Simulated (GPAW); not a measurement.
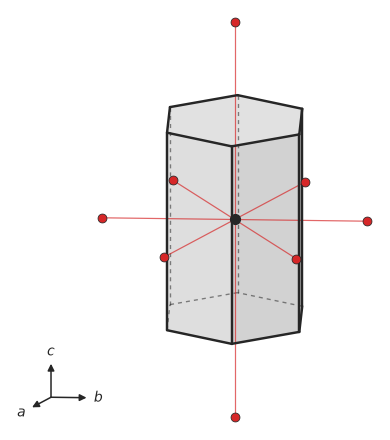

Crystal: LuCuS2, a cell listed in the Materials Project, as set up for an electronic-structure calculation. The Wigner–Seitz cell of the crystal's lattice, with lines to the lattice points that define its faces. Geometry calculated from the standardised cell; symmetry tolerance 0.002 Å.

a = 3.830 Å, b = 3.830 Å, c = 6.066 Å, α = 90.00°, β = 90.00°, γ = 120.00°; lattice centring P.

Q: Describe the polyhedron.

A: A hexagonal prism: 8 faces (6 with 4 edges, 2 with 6 edges), 18 edges, 12 vertices. Its volume is that of the primitive cell, 77.1 Å³.

Q: Which lattice vectors do the faces bisect?

A:
```
example  length (Å)  faces  edges of each  area (Å²)
  a + b        3.83      6              4       13.4
      c        6.07      2              6       12.7
```

Time and hardware: the PBE single point behind this (4 atoms in its input) took 4.2 min (wall time) on one thread of AMD EPYC (Zen 3). The host was shared with other jobs.
